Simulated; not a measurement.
A periodic structure is given below.

```
CELL_PARAMETERS angstrom
3.09637 0.00000 0.00000
-1.54818 2.68153 0.00000
0.00000 0.00000 5.08143
ATOMIC_POSITIONS crystal
Si 0.33333 0.66667 0.00000
Si 0.66667 0.33333 0.50000
C 0.33333 0.66667 0.38500
C 0.66667 0.33333 0.88500
```

> Summarise the structure in words.

The solid is SiC. The lattice is primitive hexagonal and the space group P6_3mc (No. 186). In terms of structure types, this is wurtzite. It has 4 atoms to the cell (2 Si, 2 C). Si is coordinated by four C in a tetrahedral arrangement at 1.88 to 1.96 Å. Each C atom is coordinated by four Si in a tetrahedral arrangement at 1.88 to 1.96 Å. The bonds build a three-dimensional framework.

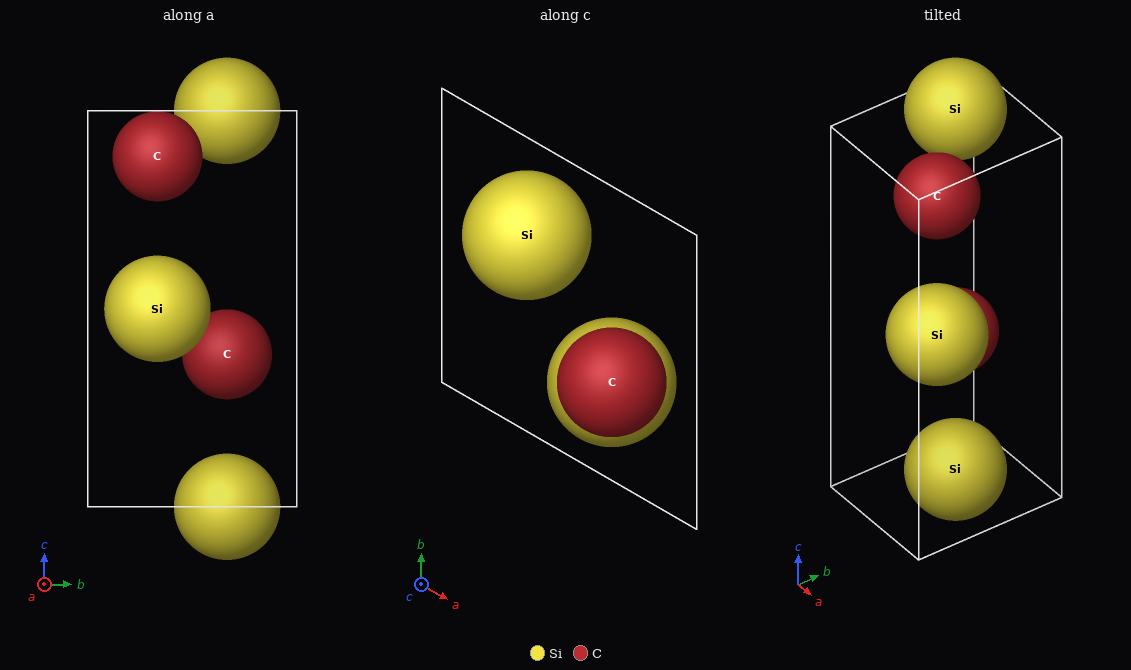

The image is a spheres-only drawing of a crystal, viewed along the a axis, along the c axis and slightly off an axis. The edges of the conventional unit cell are marked. Colours: silicon yellow, carbon red.

Origin of the cell: a structure as deposited in the Crystallography Open Database. The cell was then strained or its atoms displaced on purpose. It was the input of a calculation with the program.

At this level of theory the run's own cell isn't at rest (stretched, at -4 GPa and force components up to 0.7 eV/Å), so its distances can differ from those at equilibrium, the more so the softer the solid.

Time and hardware: a run of the calculation behind this (4 atoms in its input) took 14 s on one thread of Intel Xeon 6975P-C (Granite Rapids), with a peak memory of 0.77 GiB. Command: `dft run input.yaml --threads 1 --pin off --max-ram 6144MiB --backend cpu --events-out ev --progress --plain --runs-dir out`. The host was shared, so the time is rough. The program was a development build.
